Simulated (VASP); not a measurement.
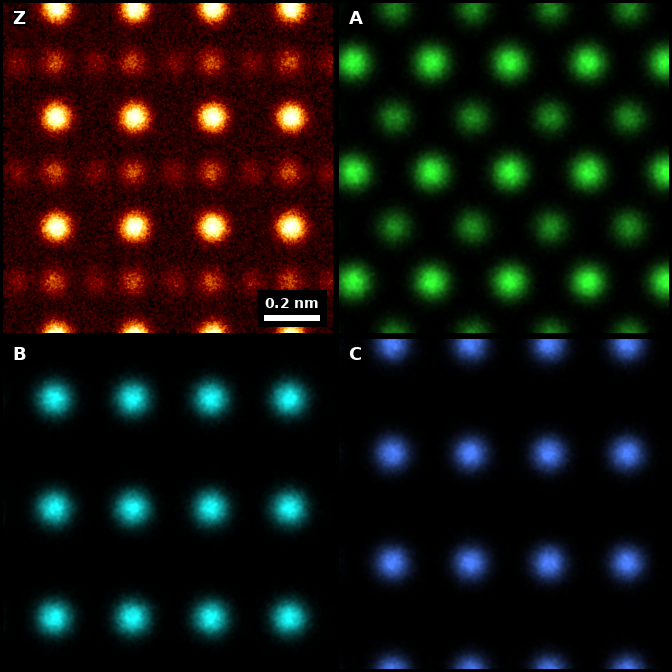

BaTiO$_{3}$ (Amm2, No. 38) along [010]. Panel Z: Simulation: incoherent imaging, intensity Z^1.6 per atom, probe width 0.68 Å, thin sample. The display is stretched by a gamma of 0.65; percentages refer to the linear signal. Shot noise was added. The other panels are simulated element maps (the number of atoms of one element along the beam, blurred by 0.9 Å, with counting noise; each on its own scale, no channelling). Atomic positions: an entry of the Crystallography Open Database, as set up for an electronic-structure calculation.

```
CELL_PARAMETERS angstrom
3.98550 0.00000 0.00000
0.00000 5.67380 0.00000
0.00000 0.00000 5.69030
ATOMIC_POSITIONS crystal
Ba 0.00000 0.00000 0.00000
Ti 0.50000 0.50000 0.01240
O 0.50000 0.74330 0.24854
O 0.50000 0.25670 0.24854
O 0.00000 0.50000 0.98740
Ba 0.00000 0.50000 0.50000
Ti 0.50000 0.00000 0.51240
O 0.50000 0.24330 0.74854
O 0.50000 0.75670 0.74854
O 0.00000 0.00000 0.48740
```

Which element does each lettered map show?

A: O, B: Ti, C: Ba. The projected cell (2.85 × 3.99 Å, 90°) holds 3 columns: 1 of Ba + O, 1 of Ti and 1 of O. Columns shared by several elements: Ba + O.

The PBEsol single point behind this (5 atoms in its input) took 49 s (wall time) on 2 MPI ranks of Intel Xeon Platinum 8488C (Sapphire Rapids). Launch command: `mpirun -np 2 vasp_std > vasp.out`. The host was shared, so the time is rough.
